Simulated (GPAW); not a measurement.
# KBr (I4/mmm) in GPAW: notebook

One crystal, KBr, is run at these levels: PBE; tasks: relaxation of the atoms.

Everything below comes from runs of GPAW 26.7.0. Logs are shortened: lines on timing, memory, paths and dates and some standing lists are left out, and cuts for length are marked. The log counts tension as positive stress, the text compression.

**1. The cell of the first run**

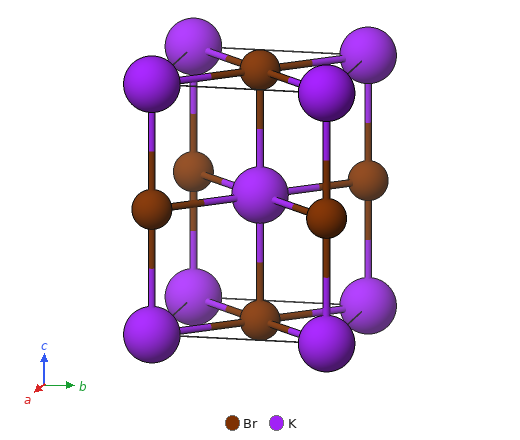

The structure, seen slightly off an axis (bromine brown, potassium purple).

**2. Relaxation of the atoms, PBE (strain = 0.01)**

File run.py:

```python
from ase.io import read, write
from ase.optimize import BFGS
from gpaw import GPAW, PW

atoms = read('KBr.xyz')

calc = GPAW(mode=PW(600),
            xc='PBE',
            kpts={'size': (7, 7, 7), 'gamma': True},
            occupations={'name': 'fermi-dirac', 'width': 0.05},
            nbands=16,
            convergence={'density': 1e-05, 'forces': 0.0001},
            maxiter=150,
            txt='gpaw.txt')
atoms.calc = calc
opt = BFGS(atoms, trajectory='relax.traj', logfile='-')
done = opt.run(fmax=0.02, steps=60)
calc.write('gs.gpw')
write('result.traj', atoms)
print('Converged:', done)
print('Cell:', atoms.cell.cellpar().round(4))
print('Volume:', round(atoms.get_volume(), 4))
print(atoms.get_scaled_positions().round(5))
```

File KBr.xyz:

```xyz
2
Lattice="0.0000000000 3.3000000000 3.3000000000 3.3330000000 0.0000000000 3.3000000000 3.3330000000 3.3000000000 0.0000000000" Properties=species:S:1:pos:R:3 pbc="T T T"
Br     3.3330000000      3.3000000000      3.3000000000
K      0.0000000000      0.0000000000      0.0000000000
```

Potentials or basis: GPAW PAW data sets (gpaw-data 1.2.1), pw.

Launch:

```sh
$ OMP_NUM_THREADS=1 python run.py
```

gpaw.txt:

```text
__  _  _
 | _ |_)|_||  |
 |__||  | ||/\| - 26.7.0

Input parameters:
  mode=PW(ecut=600.0),
  convergence={'density': 1e-05, 'forces': 0.0001},
  kpts=MonkhorstPack(size=(7, 7, 7), gamma=True),
  maxiter=150,
  nbands=16,
  occupations=Occupations(name='fermi-dirac', width=0.05),
  xc=XC(name='PBE')

Diagonalizing LCAO Hamiltonian
Converting LCAO to pw mode

                 Br

       K

Atoms  # Å, Bohr magnetons
|   | symbol |        x |        y |        z |    initial magnetic moments |
|---|--------|----------|----------|----------|-----------------------------|
| 0 |     Br | 3.333000 | 3.300000 | 3.300000 | ( 0.0000,  0.0000,  0.0000) |
| 1 |      K | 0.000000 | 0.000000 | 0.000000 | ( 0.0000,  0.0000,  0.0000) |

Unit cell  # Å
| periodic |        x |        y |        z |  lengths |    angles |
|----------|----------|----------|----------|----------|-----------|
|      yes | 0.000000 | 3.300000 | 3.300000 | 4.666905 | 59.670307 |
|      yes | 3.333000 | 0.000000 | 3.300000 | 4.690297 | 60.164846 |
|      yes | 3.333000 | 3.300000 | 0.000000 | 4.690297 | 60.164846 |

Number of symmetries: 16
Symmetry operations  # r_c * U_cc + t_c -> r_c
|    | kind |            matrix            |
|----|------|------------------------------|
|  0 |  σ   |  1, 0, 0,  1, 0,-1,  1,-1, 0 |
|  1 |  C2  |  1, 0, 0,  1,-1, 0,  1, 0,-1 |
|  2 |  E   |  1, 0, 0,  0, 1, 0,  0, 0, 1 |
|  3 |  σ   |  1, 0, 0,  0, 0, 1,  0, 1, 0 |
|  4 |  C2  |  0, 1,-1,  1, 0,-1,  0, 0,-1 |
|  5 |  σ   |  0, 1,-1,  0, 1, 0, -1, 1, 0 |
|  6 |  S4  |  0, 1,-1,  0, 0,-1,  1, 0,-1 |
|  7 |  C4  |  0, 1,-1, -1, 1, 0,  0, 1, 0 |
|  8 |  S4  |  0,-1, 1,  1,-1, 0,  0,-1, 0 |
|  9 |  C4  |  0,-1, 1,  0, 0, 1, -1, 0, 1 |
| 10 |  C2  |  0,-1, 1,  0,-1, 0,  1,-1, 0 |
| 11 |  σ   |  0,-1, 1, -1, 0, 1,  0, 0, 1 |
| 12 |  C2  | -1, 0, 0,  0, 0,-1,  0,-1, 0 |
| 13 |  i   | -1, 0, 0,  0,-1, 0,  0, 0,-1 |
| 14 |  σ   | -1, 0, 0, -1, 1, 0, -1, 0, 1 |
| 15 |  C2  | -1, 0, 0, -1, 0, 1, -1, 1, 0 |

BZ-sampling:
  Number of BZ points: 343
  Number of IBZ points: 40

  Monkhorst-Pack size: [7, 7, 7]
  Monkhorst-Pack shift: [0, 0, 0]

K-points  # in reciprocal-cell coordinates
|     |                                coordinates |     weight |
|-----|--------------------------------------------|------------|
|   0 | (  0.00000000,   0.00000000,   0.00000000) | 0.00291545 |
|   1 | (  0.00000000,   0.14285714,   0.14285714) | 0.00583090 |
|   2 | (  0.00000000,   0.28571429,   0.28571429) | 0.00583090 |
|   3 | (  0.00000000,   0.42857143,   0.42857143) | 0.00583090 |
|   4 | (  0.14285714,  -0.42857143,  -0.42857143) | 0.01166181 |
|   5 | (  0.14285714,   0.14285714,   0.00000000) | 0.01166181 |
|   6 | (  0.14285714,   0.14285714,   0.14285714) | 0.02332362 |
|   7 | (  0.14285714,   0.28571429,   0.14285714) | 0.02332362 |
|   8 | (  0.14285714,   0.28571429,   0.28571429) | 0.02332362 |
|   9 | (  0.14285714,   0.42857143,  -0.42857143) | 0.02332362 |
| ... |                                            |            |
|  39 | (  0.42857143,   0.42857143,   0.42857143) | 0.02332362 |

Plane wave coefficients: 2447
Cutoff: 600.0 eV

Spin-components: 1 (collinear spins)
Bands:           16
Projectors:      10
Spin-degeneracy: 2
Datatype:        complex128

Parallelization:
  kpt:    1
  domain: 1
  band:   1

Density:
  Valence electrons: 16.0
  Components: 1
  Grid points: [27 27 27]
  Charge: 0.0  # |e|

Potential:
  Grid points: [27 27 27]

species:
  Br:
    name:    Bromine
    Z:       35.0
    valence: 7
    core:    28
    charge:  0.0  # [|e|]
    compensation charges:
      type: gauss
      rc: 0.35  # [Å]
      lmax: 2
    cutoffs:
      filter: 1.98  # [Å]
      core: 2.38  # [Å]
    projectors
    | kind |    occ | energy [eV] | rcut [Å] |
    |------|--------|-------------|----------|
    |   4s |  2.000 |     -20.121 |    1.111 |
    |   4p |  5.000 |      -7.861 |    1.111 |
    |    s |        |       7.091 |    1.111 |
    |    p |        |      19.351 |    1.111 |
    |    d |        |       0.000 |    1.111 |

    Using partial waves for Br as LCAO basis

  K:
    name:    Potassium
    Z:       19.0
    valence: 9
    core:    10
    charge:  0.0  # [|e|]
    compensation charges:
      type: gauss
      rc: 0.35  # [Å]
      lmax: 2
    cutoffs:
      filter: 1.91  # [Å]
      core: 1.27  # [Å]
    projectors
    | kind |    occ | energy [eV] | rcut [Å] |
    |------|--------|-------------|----------|
    |   3s |  2.000 |     -35.338 |    1.122 |
    |   4s |  1.000 |      -2.319 |    1.122 |
    |   3p |  6.000 |     -18.813 |    1.106 |
    |    p |        |       8.398 |    1.106 |
    |    d |        |       0.000 |    0.937 |

    Using partial waves for K as LCAO basis

Reference energy: -87284.500948  # eV

eigensolver:
  PPCG
  Converge bands: occupied
  niter=2

density mixing:
  MSR1-Mixer
  Pratt-step length: 0.05
  Maximum mixing coefficient: 0.75
  Old densities: 10
  SVD Regularization: 0.005
  Good broyden scale: 1.0
  Trust region scale: 1.0
  Backstep threshold: 4.0
  History deletion threshold: 6.0
  Fourier metric: weight=20.0, sigma=0.015

occupation numbers:
  Fermi-Dirac:
    width: 0.0500  # eV

poisson solver:
  ecut: 4800.0  # eV

xc functional:
  name: PBE with 2 nearest neighbor stencil

convergence criteria:
- Maximum integral of absolute [dens]ity change: 1e-05 electrons / valence electron
- Maximum change in the atomic [forces] across last 2 cycles: 0.0001 eV/Ang OR
Maximum error relative to the maximum force is below inf
- Maximum [total energy] change in last 3 cyles: 0.0005 eV / valence electron
- Maximum integral of absolute [eigenst]ate change: 4e-08 eV^2 / valence electron
maximum number of iterations: 150

SCF iterations
|iter     | |      energy | eigst |  dens |force |
|---------|-|-------------|-------|-------|------|
|iter:   1| |   -6.511366 | -0.28 |       |      |
|iter:   2| |   -6.487367 | -2.39 | -1.31 |      |
|iter:   3| |   -6.377110 | -2.06 | -1.35 |      |
|iter:   4| |   -6.379423 | -3.31 | -1.71 |      |
|iter:   5| |   -6.381437c| -4.16 | -2.07 |      |
|iter:   6| |   -6.381583c| -5.40 | -2.80 |      |
|iter:   7| |   -6.381593c| -6.69 | -3.53 |      |
|iter:   8| |   -6.381595c| -7.29 | -3.99 |      |
|iter:   9| |   -6.381595c| -8.15c| -5.12c|      |
|iter:  10| |   -6.381595c| -8.39c| -5.51c|-23.43c|

Converged in 10 steps
Energy contributions relative to reference atoms: (reference = -87284.500948)

Energy contributions:
  Kinetic:           4.778881
  Coulomb:          -4.080216
  Zero:             -0.659796
  External:          0.000000
  Xc:               -6.420464
  Entropy:          -0.000000
  Spinorbit:         0.000000
  ----------------------------
  Free energy:      -6.381595
  Extrapolated:     -6.381595

dipole moment: (-24.290924, -24.050420, -24.050420)  # |e|*Ang

Fermi level: 1.543
Eigenvalues  # (at kpt = [0.000, 0.000, 0.000])
| band index |      eig [eV] | occ [0-2] |
|------------|---------------|-----------|
|          0 |       -28.024 |     2.000 |
|          1 |       -12.520 |     2.000 |
|          2 |       -11.534 |     2.000 |
|          3 |       -11.534 |     2.000 |
|          4 |       -11.534 |     2.000 |
|          5 |        -0.255 |     2.000 |
[... 8 lines left out ...]
|         14 |        11.336 |     0.000 |
|         15 |        15.063 |     0.000 |

Gap: 4.414 eV
Transition (v -> c):
  (s=0, k=0, n=7, [0.00, 0.00, 0.00]) -> (s=0, k=0, n=8, [0.00, 0.00, 0.00])
No difference between direct/indirect transitions

Forces  # eV/Ang
|       x |        y |        z |
|---------|----------|----------|
| 0.00000 |  0.00000 | -0.00000 |  # Br   0
| 0.00000 | -0.00000 | -0.00000 |  # K    1

# Writing to gs.gpw (mode='')
```

stdout:

```text
Step          Energy          fmax
BFGS:    0       -6.381595        0.000000
Converged: True
Cell: [ 4.6669  4.6903  4.6903 59.6703 60.1648 60.1648]
Volume: 72.5927
[[0.5 0.5 0.5]
 [0.  0.  0. ]]
```

It took 25 s on 1 thread of Intel Xeon Platinum 8488C (Sapphire Rapids), shared host; peak memory 0.19 GiB.

Results:

* Free energy: -6.3816 eV
* Band gap on the k mesh: 4.41 eV, direct

Final structure:
```xyz
2
Lattice="0.0000 3.3000 3.3000 3.3330 0.0000 3.3000 3.3330 3.3000 0.0000" Properties=species:S:1:pos:R:3 pbc="T T T"
Br    3.3330    3.3000    3.3000
K     0.0000    0.0000    0.0000
```

Levels at points of the mesh, in eV from the valence-band top:
| k point | band 4 | band 5 | band 6 | band 7 | band 8 | band 9 | band 10 | band 11 | band 12 |
| --- | --- | --- | --- | --- | --- | --- | --- | --- | --- |
| (0.00, 0.00, 0.00) | -11.28 | -11.28 | 0.00 | 0.00 | 0.00 | 4.41 | 7.56 | 7.62 | 7.62 |

Caveat: the density grid can change from cell to cell, which puts small steps into energies and stress; the relaxation stopped at its first step, so nothing moved; the grids may change between steps; an odd mesh through Γ misses points on the zone boundary, where band edges often lie.

**3. Relaxation of the atoms, PBE (strain = -0.02)**

run.py, as its differences from that of step 2:

```diff
@@ -4,3 +4,3 @@
 
-atoms = read('KBr.xyz')
+atoms = read('POSCAR')
```

File POSCAR:

```
KBr
1.0
    0.0000000000      3.3000000000      3.3000000000
    3.2340000000      0.0000000000      3.3000000000
    3.2340000000      3.3000000000      0.0000000000
Br K
1 1
Direct
    0.5000000000      0.5000000000      0.5000000000
    0.0000000000      0.0000000000      0.0000000000
```

Potentials or basis: GPAW PAW data sets (gpaw-data 1.2.1), pw.

Launch:

```sh
$ OMP_NUM_THREADS=1 python run.py
```

Run time: 22 s. Hardware: 1 thread of Arm Neoverse V2, shared host; peak memory 0.19 GiB.

Results (log left out):

- Free energy: -6.3693 eV
- Band gap on the k mesh: 4.49 eV, direct

Final structure:
```
Br K
1.0
     0.00000    3.30000    3.30000
     3.23400    0.00000    3.30000
     3.23400    3.30000    0.00000
Br K
1 1
Direct
  0.50000 0.50000 0.50000
  0.00000 0.00000 0.00000
```

Levels at points of the mesh, in eV from the valence-band top:
| k point | band 5 | band 6 | band 7 | band 8 | band 9 | band 10 | band 11 | band 12 |
| --- | --- | --- | --- | --- | --- | --- | --- | --- |
| (0.00, 0.00, 0.00) | -11.23 | -0.01 | -0.01 | 0.00 | 4.49 | 7.56 | 7.56 | 7.68 |

Caveat: the density grid can change from cell to cell, which puts small steps into energies and stress; the relaxation stopped at its first step, so nothing moved; the grids may change between steps.
